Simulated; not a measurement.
**What a change does: single-point calculation on BaTiO3**

System: BaTiO3 (Pm-3m, 10 atoms in the cell).
Method of run 1: DFT with r2SCAN, PAW plane waves, Ueff = 1.82 eV on Ti d, no spin polarisation.

The structure derives from an entry of the Crystallography Open Database. Text and figures count atoms from 1; the logs count them from 0 in places.

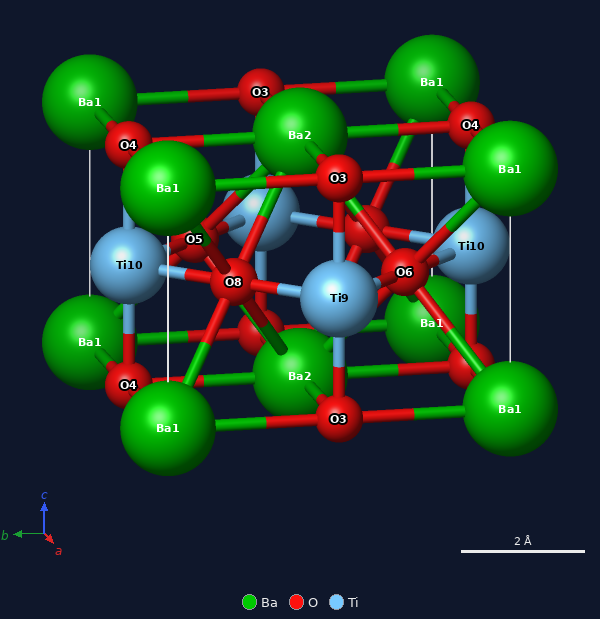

The input geometry (ball-and-stick view of the cell of the calculation, seen slightly off an axis; atoms are numbered from 1 in the order of the input).

## Input, run 1
```yaml
crystal:
  lattice:
    - [4.04423565, 4.04423565, 0.0]
    - [4.04423565, -4.04423565, 0.0]
    - [0.0, 0.0, 4.04423565]
  atoms:
    - { symbol: Ba, position: [0.0, 0.0, 0.0] }
    - { symbol: Ba, position: [0.5, 0.5, 0.0] }
    - { symbol: O, position: [0.0, 0.5, 0.0] }
    - { symbol: O, position: [0.5, 0.0, 0.0] }
    - { symbol: O, position: [0.25, 0.75, 0.5] }
    - { symbol: O, position: [0.75, 0.25, 0.5] }
    - { symbol: O, position: [0.25, 0.25, 0.5] }
    - { symbol: O, position: [0.75, 0.75, 0.5] }
    - { symbol: Ti, position: [0.0, 0.5, 0.5] }
    - { symbol: Ti, position: [0.5, 0.0, 0.5] }
  symmetry: { tolerance: 0.0003 }
kpoints:
  mp_grid: { grid: [3, 3, 5], shift: [0, 0, 0] }
magnetization:
  spin_polarized: false
scf:
  occupations: { method: methfessel_paxton, width: 0.01 }
hamiltonian:
  pseudopotentials: { kind: paw }
  xc: r2scan
  hubbard:
    projectors: all-electron-ortho-atomic
    sites: [{ species: Ti, l: d, u_eff: 1.82 }]
basis:
  ecutwfc: 500
output:
  forces: true
  stress: true
  eigenvalues: true
```

Launched with:
```bash
dft run input.yaml --threads 1 --pin off --max-ram 2560MiB --backend cpu --events-out ev --progress --plain --runs-dir out
```

Hardware: 1 thread of an x86-64 CPU, shared host.

## Output, shortened to warnings, some set-up lines, iterations and results (run 1)
```
Basis set: ecut = 500 eV, 3395 PW (Γ), exchange–correlation on 180×180×120 points (64 copies of the dense FFT grid, shifted against one another)
Symmetry: 32 space group operations
k-points: 9 of 45
Initial density: superposition of atomic densities (chi_scale 0.1, normalization cell, long waves of neutral atoms under a Hubbard term (reshape's long-wave potential 0.00 eV rms, cloud 2.81 Å wide))
[...]
SCF iter   1: F=—  HF=-20364.826774 eV  |F-HF|=—  |Δ(HF+E_count)|=         —  Δρ=6.20e-2  dr2=6.93e0  dr2_τ=5.60e-1  ethr=3.10e-3  ⟨swp⟩=6.3  Hψ=1921  notcnv=0  defer=1
SCF iter   2: F=—  HF=-20364.370464 eV  |F-HF|=—  |Δ(HF+E_count)|=   4.56e-1  S|Δr|=    0.00e0  Δρ=3.22e-2  dr2=1.05e0  dr2_τ=1.64e-1  ethr=3.10e-3  ⟨swp⟩=3.9  Hψ=1035  …
SCF iter   3: F=—  HF=-20364.386380 eV  |F-HF|=—  |Δ(HF+E_count)|=   1.59e-2  S|Δr|=    0.00e0  Δρ=1.36e-2  dr2=3.04e-1  dr2_τ=2.44e-2  ethr=1.31e-3  ⟨swp⟩=2.4  Hψ=660  …
SCF iter   4: F=—  HF=-20364.387607 eV  |F-HF|=—  |Δ(HF+E_count)|=   1.23e-3  S|Δr|=    0.00e0  Δρ=6.29e-3  dr2=4.63e-2  dr2_τ=6.56e-3  ethr=3.80e-4  ⟨swp⟩=2.9  Hψ=780  …
SCF iter   5: F=—  HF=-20364.385446 eV  |F-HF|=—  |Δ(HF+E_count)|=   2.16e-3  S|Δr|=    0.00e0  Δρ=1.59e-3  dr2=3.32e-3  dr2_τ=2.94e-4  ethr=5.79e-5  ⟨swp⟩=3.4  Hψ=803  …
SCF iter   6: F=—  HF=-20364.385629 eV  |F-HF|=—  |Δ(HF+E_count)|=   1.83e-4  S|Δr|=    0.00e0  Δρ=4.04e-4  dr2=2.60e-4  dr2_τ=1.66e-5  ethr=4.15e-6  ⟨swp⟩=2.3  Hψ=732  …
SCF iter   7: F=—  HF=-20364.385638 eV  |F-HF|=—  |Δ(HF+E_count)|=   9.25e-6  S|Δr|=    0.00e0  Δρ=8.63e-5  dr2=9.97e-6  dr2_τ=3.83e-7  ethr=3.25e-7  ⟨swp⟩=2.3  Hψ=559  …
SCF iter   8: F=—  HF=-20364.385644 eV  |F-HF|=—  |Δ(HF+E_count)|=   5.98e-6  S|Δr|=    0.00e0  Δρ=3.01e-5  dr2=9.94e-7  dr2_τ=1.12e-7  ethr=1.25e-8  ⟨swp⟩=2.4  Hψ=765  …
SCF iter   9: F=-20364.385644 eV  HF=-20364.385644 eV  |F-HF|=4.22e-9  |Δ(HF+E_count)|=   1.15e-7  S|Δr|=    0.00e0  Δρ=3.82e-6  dr2=8.84e-9  dr2_τ=3.51e-9  ethr=1.25e-10  …
SCF 1 converged in 9 iterations: F = -20364.385644 eV  dr2 = 8.84e-9
SCF converged after 9 iterations
Stability not checked: this state was not tested for a lower state beside it, because cold or Methfessel-Paxton smearing, or corrected tetrahedra, fill the levels in a way that the test cannot read (fill_not_monotonic; see scf.lower_state_search)
Free energy (F): -20364.385644 eV
Harris-Foulkes:  -20364.385644 eV  (|F-HF|=4.22e-9)
Internal energy: -20364.385644 eV  (E = F + TS)
E sigma→0 (E₀):  -20364.385644 eV
Fermi energy:    10.777547 eV
Step filling:    the computed levels leave a gap of 2.2839 eV = 228.4 smearing widths at the electron count; against every level under it full and every level over it empty, smearing changes F+E_penalty+E_count by +0.00e0 meV and its σ→0 estimate by +0.00e0 meV
--- Per-component energies (eV) ---
  E_band       = -386.477396
  E_kinetic    = 1939.229334
  E_local      = -4251.550644  (includes V_loc(G=0)·N_el)
  E_nonlocal   = 396.652218
  E_hartree    = 1649.133714
  E_xc         = -949.032723
  E_vxc        = -1206.223220  (∫ρ·V_xc dr)
  E_hubbard    = 3.050776  (on-site DFT+U / exact-exchange correction)
  E_vhub       = 2.138137  (the Hubbard potential's part of the band-sum identity)
  E_paw        = -13567.796557  (= ΣΔE_a)
  E_vpaw       = -638.541558  (= ΣTr[D̂ρ^β])
  E_aug_tail   = 0.005933  (compensation charges beyond the density's cutoff)
  E_vtau       = 73.541786  (kinetic-family band-sum trace: ∫τ·v_τ [+ j·A + Jᵃ·Aᵃ] dr)
  E_ewald      = -5583.519966
  E_core_change = -0.557728  (= ΣΔE_core)
  E_smearing   = -0.000000  (= −TS)
  E_closure    = 0.000000  (closes the sum)
  Σ components = -20364.385644   (vs F -20364.385644, Δ=0.00e0)
--- Forces (eV/Å), atoms counted from 1 ---
  atom   1  Ba     0.00000000    -0.00000000     0.00000000
  atom   2  Ba     0.00000000    -0.00000000     0.00000000
  atom   3  O      0.00000000     0.00000000     0.00000000
  atom   4  O      0.00000000    -0.00000000     0.00000000
  atom   5  O      0.00000000     0.00000000     0.00000000
  atom   6  O      0.00000000     0.00000000     0.00000000
  atom   7  O      0.00000000     0.00000000     0.00000000
  atom   8  O      0.00000000     0.00000000     0.00000000
  atom   9  Ti    -0.00000000     0.00000000     0.00000000
  atom  10  Ti    -0.00000000     0.00000000     0.00000000
  max |Σ_I F_I| component: 2.25e-29 eV/Å
--- Stress (GPa, compression-positive) ---
       -5.691848      -0.000000       0.000000
        0.000000      -5.691848       0.000000
        0.000000       0.000000      -5.737565
  P = ⅓ Tr σ = -5.7071 GPa (-57.071 kbar)
Occupation matrices written to [file]
```

For run 2 the input was changed thus:
```diff
+  algorithm: density_mixing
+total_charge: 1
```

How does run 2 compare with run 1?

The total energies belong to different systems, so their difference says nothing on which is more stable or more accurate. The pressure goes from −5.71 to 3.18 GPa. A charged cell is computed with a uniform neutralising background, so its energy and pressure depend on the cell and aren't those of a real crystal. The number of SCF iterations is the same.

## Output, shortened to warnings, some set-up lines, iterations and results (run 2)
```
Basis set: ecut = 500 eV, 3395 PW (Γ), exchange–correlation on 180×180×120 points (64 copies of the dense FFT grid, shifted against one another)
Symmetry: 32 space group operations
k-points: 9 of 45
Initial density: superposition of atomic densities (chi_scale 0.1, normalization cell, long waves of neutral atoms scaled as one to the charged cell's electrons under a Hubbard term (reshape's long-wave potential 0.00 eV rms, …
[...]
SCF iter   1: F=—  HF=-20373.500016 eV  |F-HF|=—  |Δ(HF+E_count)|=         —  Δρ=5.02e-2  dr2=4.14e0  dr2_τ=4.07e-1  ethr=3.10e-3  ⟨swp⟩=6.1  Hψ=1869  notcnv=0  defer=1
SCF iter   2: F=—  HF=-20373.757792 eV  |F-HF|=—  |Δ(HF+E_count)|=   2.58e-1  S|Δr|=    0.00e0  Δρ=2.93e-2  dr2=9.69e-1  dr2_τ=1.02e-1  ethr=3.10e-3  ⟨swp⟩=4.0  Hψ=972  …
SCF iter   3: F=—  HF=-20373.803152 eV  |F-HF|=—  |Δ(HF+E_count)|=   4.54e-2  S|Δr|=    0.00e0  Δρ=1.43e-2  dr2=3.52e-1  dr2_τ=2.84e-2  ethr=1.23e-3  ⟨swp⟩=2.1  Hψ=662  …
SCF iter   4: F=—  HF=-20373.766802 eV  |F-HF|=—  |Δ(HF+E_count)|=   3.63e-2  S|Δr|=    0.00e0  Δρ=4.53e-3  dr2=2.55e-2  dr2_τ=3.38e-3  ethr=4.46e-4  ⟨swp⟩=2.7  Hψ=763  …
SCF iter   5: F=—  HF=-20373.766944 eV  |F-HF|=—  |Δ(HF+E_count)|=   1.42e-4  S|Δr|=    0.00e0  Δρ=1.24e-3  dr2=1.41e-3  dr2_τ=2.10e-4  ethr=3.23e-5  ⟨swp⟩=2.6  Hψ=733  …
SCF iter   6: F=—  HF=-20373.767649 eV  |F-HF|=—  |Δ(HF+E_count)|=   7.05e-4  S|Δr|=    0.00e0  Δρ=9.63e-4  dr2=1.12e-3  dr2_τ=1.38e-4  ethr=1.78e-6  ⟨swp⟩=2.0  Hψ=740  …
SCF iter   7: F=—  HF=-20373.767496 eV  |F-HF|=—  |Δ(HF+E_count)|=   1.53e-4  S|Δr|=    0.00e0  Δρ=1.43e-4  dr2=1.73e-5  dr2_τ=2.23e-6  ethr=1.42e-6  ⟨swp⟩=2.0  Hψ=636  …
SCF iter   8: F=—  HF=-20373.767508 eV  |F-HF|=—  |Δ(HF+E_count)|=   1.27e-5  S|Δr|=    0.00e0  Δρ=4.98e-5  dr2=4.01e-6  dr2_τ=2.00e-7  ethr=2.19e-8  ⟨swp⟩=2.0  Hψ=743  …
SCF iter   9: F=-20373.767508 eV  HF=-20373.767508 eV  |F-HF|=3.65e-8  |Δ(HF+E_count)|=   3.02e-7  S|Δr|=    0.00e0  Δρ=7.28e-6  dr2=8.02e-8  dr2_τ=5.30e-9  ethr=1.27e-10  …
SCF 1 converged in 9 iterations: F = -20373.767508 eV  dr2 = 8.02e-8
SCF converged after 9 iterations
Stability not checked: this state was not tested for a lower state beside it, because cold or Methfessel-Paxton smearing, or corrected tetrahedra, fill the levels in a way that the test cannot read (fill_not_monotonic; see scf.lower_state_search)
Free energy (F): -20373.767508 eV
Harris-Foulkes:  -20373.767508 eV  (|F-HF|=3.65e-8)
Internal energy: -20373.767225 eV  (E = F + TS)
E sigma→0 (E₀):  -20373.767437 eV
Entropy (-TS):   -0.000283 eV (-0.028 meV/atom)
Fermi energy:    9.106802 eV
--- Per-component energies (eV) ---
  E_band       = -405.927955
  E_kinetic    = 1919.239761
  E_local      = -4238.069108  (includes V_loc(G=0)·N_el)
  E_nonlocal   = 394.187533
  E_hartree    = 1634.146261
  E_xc         = -937.685325
  E_vxc        = -1190.377117  (∫ρ·V_xc dr)
  E_hubbard    = 2.973117  (on-site DFT+U / exact-exchange correction)
  E_vhub       = 2.116392  (the Hubbard potential's part of the band-sum identity)
  E_paw        = -13564.487624  (= ΣΔE_a)
  E_vpaw       = -634.285614  (= ΣTr[D̂ρ^β])
  E_aug_tail   = 0.005855  (compensation charges beyond the density's cutoff)
  E_vtau       = 72.959827  (kinetic-family band-sum trace: ∫τ·v_τ [+ j·A + Jᵃ·Aᵃ] dr)
  E_ewald      = -5583.519966
  E_core_change = -0.557728  (= ΣΔE_core)
  E_smearing   = -0.000283  (= −TS)
  E_closure    = 0.000000  (closes the sum)
  E_deformation_potential = 21.013339  (in the stress; not in F)
  Σ components = -20373.767508   (vs F -20373.767508, Δ=0.00e0)
--- Forces (eV/Å), atoms counted from 1 ---
  atom   1  Ba     0.00000000    -0.00000000     0.00000000
  atom   2  Ba     0.00000000    -0.00000000     0.00000000
  atom   3  O      0.00000000    -0.00000000    -0.00000000
  atom   4  O      0.00000000    -0.00000000    -0.00000000
  atom   5  O      0.00000000     0.00000000     0.00000000
  atom   6  O      0.00000000     0.00000000     0.00000000
  atom   7  O      0.00000000     0.00000000     0.00000000
  atom   8  O      0.00000000     0.00000000     0.00000000
  atom   9  Ti     0.00000000    -0.00000000     0.00000000
  atom  10  Ti     0.00000000    -0.00000000     0.00000000
  max |Σ_I F_I| component: 1.94e-26 eV/Å
--- Stress (GPa, compression-positive) ---
        3.234436      -0.000000       0.000000
        0.000000       3.234436       0.000000
        0.000000       0.000000       3.058486
  P = ⅓ Tr σ = 3.1758 GPa (31.758 kbar)
Occupation matrices written to [file]
```

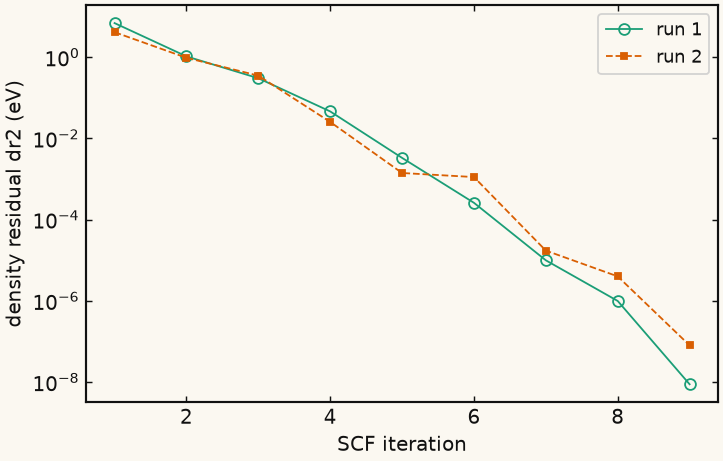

Convergence of the two runs: density residual dr2 against the SCF iteration. Run 1 takes 9 iterations in all, and run 2 takes 9.

## The two runs side by side

| quantity | run 1 | run 2 |
| --- | --- | --- |
| outcome | converged | converged |
| free energy per atom (eV) | −2036.4386 | −2037.3768 |
| gap on the mesh (eV) | 2.28 | – |
| pressure (GPa) | −5.71 | 3.18 |
| largest force (eV/Å) | 0.000 | 0.000 |
| SCF iterations | 9 | 9 |
| irreducible k-points | 9 | 9 |
| plane waves at Γ | 3395 | 3395 |
| wall time (shared host) | 19 s | 23 s |

For run 1: The cell is under a tension of 5.7 GPa at this level, so it is not at its volume of zero pressure. For run 2: The cell holds an odd number of electrons but the run has no spin polarisation.
